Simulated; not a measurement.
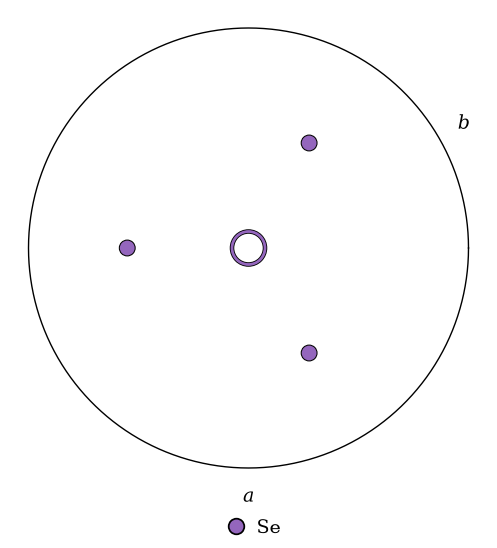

Directions from one indium atom at (0, 0, 0.282) to its bonded neighbours, in stereographic projection down c (filled: above the plane of the page or in it, open: below). Crystal: In2Se3, a calculation's input that goes back to an entry of the Crystallography Open Database (an earlier step may have relaxed or displaced it). Symmetry computed with spglib at a tolerance of 0.002 Å; standard conventional cell.

Neighbours are counted up to 3.20 Å for Se.

```
In Se
1.0
     4.05000    0.00000    0.00000
    -2.02500    3.50740    0.00000
     0.00000    0.00000   28.77000
In Se
6 9
Direct
  0.00000 0.00000 0.28200
  0.66667 0.33333 0.09133
  0.66667 0.33333 0.61533
  0.33333 0.66667 0.42467
  0.33333 0.66667 0.94867
  0.00000 0.00000 0.75800
  0.00000 0.00000 0.18200
  0.33333 0.66667 0.14167
  0.00000 0.00000 0.00000
  0.66667 0.33333 0.51533
  0.00000 0.00000 0.47500
  0.66667 0.33333 0.33333
  0.33333 0.66667 0.84867
  0.66667 0.33333 0.80833
  0.33333 0.66667 0.66667
```

### How many neighbours are there, and at what angles?

4: 3 Se at 2.77 Å, 1 Se at 2.88 Å. Angles between bonds: 94° (3×), 122° (3×).

### What is the site's symmetry in the crystal?

Point group 3m (C3v), order 6: one threefold axis, three mirror planes. In R3m, No. 160, hexagonal axes this is Wyckoff position 3a.

Cost: the PBE+D3(BJ) single point behind this (5 atoms in its input) was stopped at its time limit after 49 s of wall time on one thread (processor not recorded). The program was a development build.
